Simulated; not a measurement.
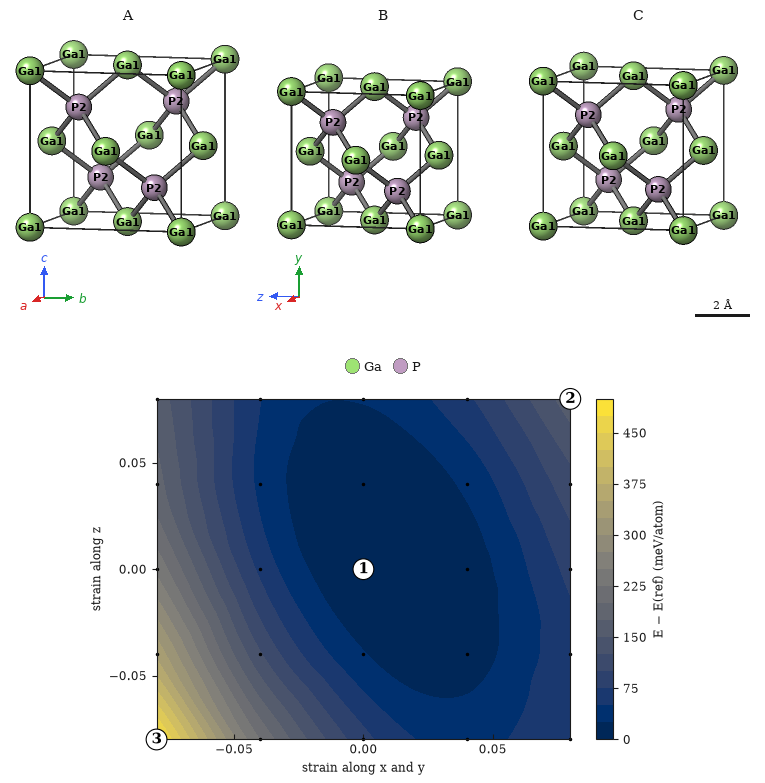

A scan of crystalline GaP (F-43m): the cell is strained equally along x and y and separately along z, with the atoms kept at their fractional coordinates. x, y and z are the Cartesian axes of the input. The map is interpolated between the computed points (dots). The frames are shuffled; each belongs to one numbered point. The picture is a ball-and-stick view of the conventional cell (4 times the calculation's cell), seen slightly off an axis. Lengths and directions refer to the drawn axes.

Level of theory: DFT PBE, scalar-relativistic, plane waves, PAW. Settings: plane-wave cutoff 420 eV; k-point mesh 8 × 8 × 8; occupations gaussian; smearing width 0.05 eV; no spin polarisation. Energies (free energies at the smearing named) are counted from the cell as listed in its source, which wasn't relaxed.

> Which frame belongs to which numbered point?

Point 1 is frame C, at (0.000, 0.000) and 0 meV/atom; 2 is frame A, at (0.080, 0.080) and 164 meV/atom; 3 is frame B, at (−0.080, −0.080) and 491 meV/atom. In pairs of (strain along x and y; strain along z): the lowest computed point lies at (0.000, 0.000) (0 meV/atom), the highest at (−0.080, −0.080) (491 meV/atom). The valley is tilted: raising the in-plane strain is made harder by raising the strain along z. Over the ranges scanned the energy rises more along the first axis, the in-plane strain. The pressure runs from −9.6 GPa at (0.080, 0.080) to 39.9 GPa at (−0.080, −0.080).

Time and hardware: 25 of the runs behind this (PBE single point; inputs of 2 atoms) took 2.7 to 8.7 s of wall time each (median 6 s), on one thread of Intel Xeon at 2.5 GHz (Skylake/Cascade Lake) or Intel Xeon at 2.7 GHz. Launch command: `dft run input.yaml --threads 1 --pin off --max-ram 2560MiB --backend cpu --events-out ev --progress --plain --runs-dir out`. The hosts were shared, so the times are rough. The program was a development build.
